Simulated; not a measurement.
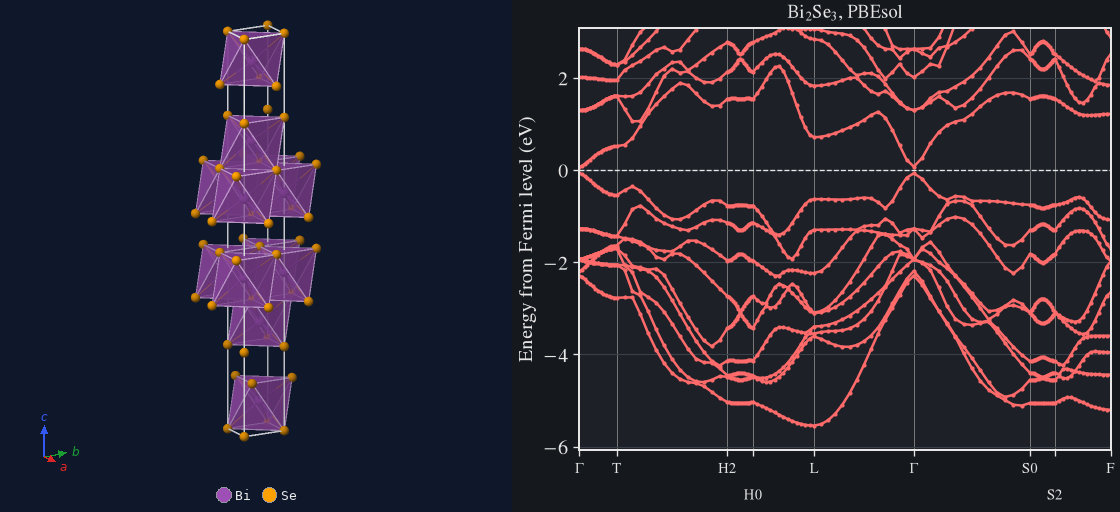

Describe the figure.

Band structure of Bi2Se3, space group R-3m, 5 atoms in the cell, beside the structure. Computed with an electronic-structure code: DFT, PBEsol, all-electron LAPW, scalar-relativistic, no spin polarisation, 6×6×6 k mesh. Energies are counted from the Fermi level. The path runs straight from each named point to the next.

The bands leave a gap. The gap along this path is 0.14 eV and direct: both edges lie at Γ. The top valence level at Γ is a single band, not degenerate (spin aside). The top valence band spans 1.3 eV and the lowest conduction band 2.2 eV. The direct gaps are 0.14 eV at Γ, 2.30 eV at S0 and 2.30 eV at S2.

Spin-orbit coupling is left out, which matters for Bi.

The run behind this (5 atoms in its input) took 2.3 min of wall time on 2 threads of Arm Neoverse V1, with a peak memory of 0.82 GiB. The host was shared, and the program was a development build.
